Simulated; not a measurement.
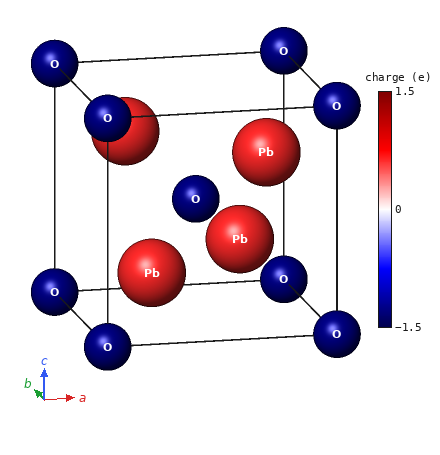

The figure gives a spheres-only picture of the atoms, viewed slightly off an axis. One simulation cell is framed, with atoms on its boundary repeated. The atoms of this Pb$_{2}$O cell are coloured by their Bader charge.

All computed values are from the program, DFT r2SCAN, scalar-relativistic, plane waves, PAW. Settings: an energy cutoff of 500 eV, an 8×8×8 k-point grid, Gaussian smearing of 0.1 eV, no spin polarisation.

Describe the charge distribution among the elements.

Most positive: Pb; most negative: O. Charges: about Pb +0.6 e; O -1.2 e.

It derives from a structure as deposited in the Crystallography Open Database. Earlier steps of the study may have refined or changed the cell and positions. It was run through an electronic-structure code as a DFT input.

The r2SCAN single point behind this (6 atoms in its input) took 6.1 min of wall time on one thread of Intel Xeon at 2.5 GHz (Skylake/Cascade Lake), with a peak memory of 0.92 GiB. The host was shared, so the time is rough. The program was a development build.
